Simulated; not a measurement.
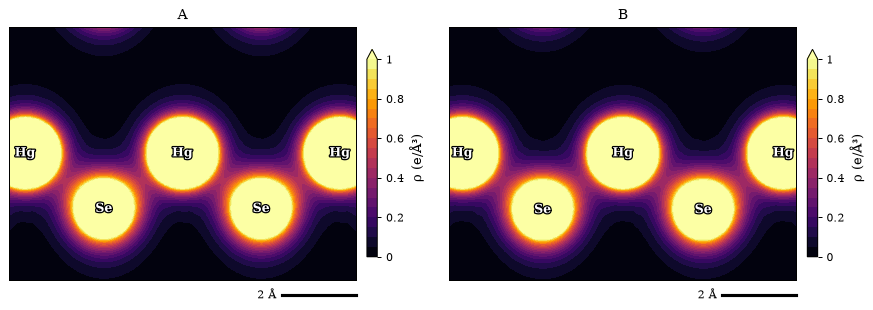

HgSe. The valence pseudo-density of two cells that differ in size, on the (101̄) plane of each (indices in the axes of the calculation cell), at one length scale and on one colour scale: B has 28.6 Å³ an atom and A 26.9.

Computed with Kohn-Sham DFT of a periodic cell, rPW86-PBE with rVV10, built-in PAW.

Core electrons are frozen (PAW), and the valence fields are smoothed inside the atomic spheres.

Question: What changes from the larger cell to the smaller?

Answer: From the larger cell to the smaller, the shortest Hg–Se contact goes from 2.65 to 2.60 Å, and the density at its midpoint from 0.41 to 0.45 e/Å³; the pressure goes from 4.3 to 9 GPa.

Run times: of two timed runs behind this (inputs of 2 atoms), the shorter took 11 s of wall time and the longer 12 s, on 2 threads of Intel Xeon at 2.5 GHz (Skylake/Cascade Lake). The hosts were shared, and the program was a development build.
